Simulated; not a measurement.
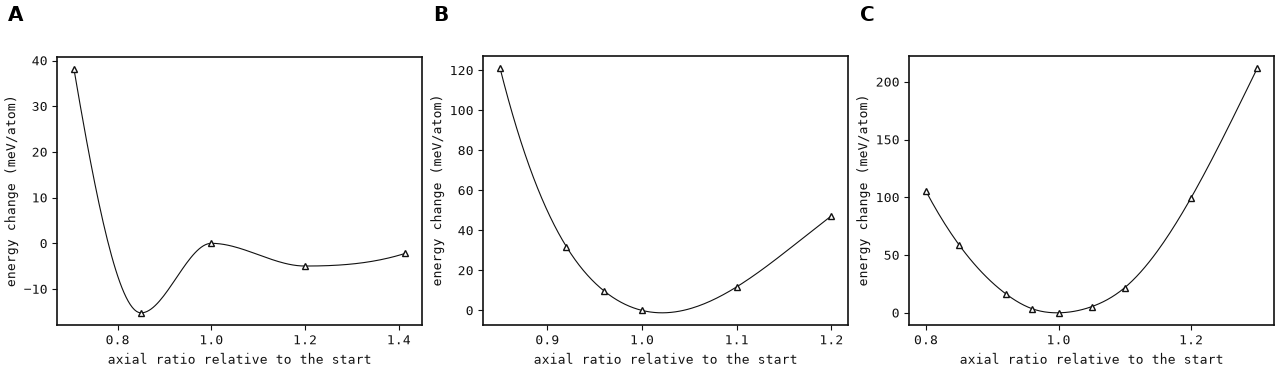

Each panel shows the energy change against relative axial ratio for one of these solids: Au, P6_3/mmc (No. 194), 17.8 Å³/atom, path axial; Ge, I4_1/amd (No. 141), 18.5 Å³/atom, path tetragonal; Sn, Im-3m (No. 229), 27.1 Å³/atom, path tetragonal.

Calculation: deformation of a crystal at fixed volume, lengths along the axis scaled against those across it, fractional coordinates fixed, by plane-wave density functional theory with PAW datasets, free energies less that of the undisturbed cell, pressure positive in compression; scalar-relativistic. Level: r2SCAN, no spin polarisation.

Q: Which panel belongs to which solid?

A: A is Sn (energy change from −15.22 meV/atom to 38.06 meV/atom); B is Ge (energy change from 0 meV/atom to 121 meV/atom); C is Au (energy change from 0 meV/atom to 212 meV/atom).

For Au, limits of the calculation: reference crystal is not relaxed; the atomic fractions, and in a volume scan the shape, are frozen while scaling, which makes layered, chain and framework solids too stiff.

For Ge, limits of the calculation: reference crystal is not relaxed; the atomic fractions, and in a volume scan the shape, are frozen while scaling, which makes layered, chain and framework solids too stiff.

Cost: 19 of the runs behind this (r2SCAN single point) needed 34 s to 3.8 min of wall time each (median 64 s), on one thread of AMD EPYC (Zen 3) or Intel Xeon at 2.5 GHz (Skylake/Cascade Lake). Launch command: `dft run input.yaml --threads 1 --pin off --max-ram 2560MiB --backend cpu --events-out ev --progress --plain --runs-dir out`. The hosts were shared with other jobs. The program was a development build.
